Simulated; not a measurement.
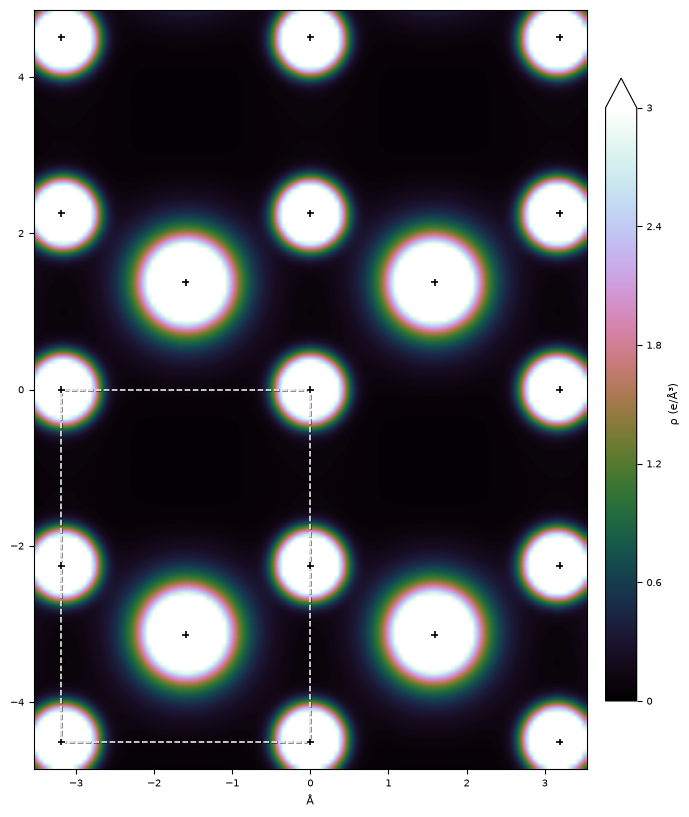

The valence electron density on a plane through atoms (crosses mark nuclei in the plane).

Level of theory: DFT PBE, scalar-relativistic, plane waves, PAW.

Candidates:
A. InGaAs₂, a = 4.21 Å, b = 4.21 Å, c = 6.00 Å, α = 90.00°, β = 90.00°, γ = 90.00°. Space group P-4m2; a cell that goes back to a database of computed crystals (as listed there, or changed since), not necessarily the ambient phase.
B. Li₂O, a = 3.19 Å, b = 3.19 Å, c = 4.51 Å, α = 90.00°, β = 90.00°, γ = 90.00°. Space group I4mm; changed on purpose from its base cell (mode 4 frozen in at -0.133 Å, equal normal strain along x, y and z -0.0250); not relaxed (largest force 1.5 eV/Å); computed pressure about 11 GPa in this cell.
C. MgTe, a = 4.61 Å, b = 4.61 Å, c = 7.50 Å, α = 90.00°, β = 90.00°, γ = 120.00°. Space group P6₃mc.

Which candidate gave the map?

Answer. Candidate B: Li₂O on the (100) plane of the conventional cell, which holds Li and O. Li–O (1.82 Å): the density is about 0.53 e/Å³ at the midpoint. Li–O (2.10 Å): ρ at the midpoint is about 0.3 e/Å³.

Wall times: PBE single point (2 runs, 3 to 4 atoms), 1.9 to 41 s each; PBE cell relaxation (4 atoms), 38 s. They ran on one thread of Arm Neoverse V2. Each time covers all that its run computed. The hosts were shared with other jobs. The program was a development build.
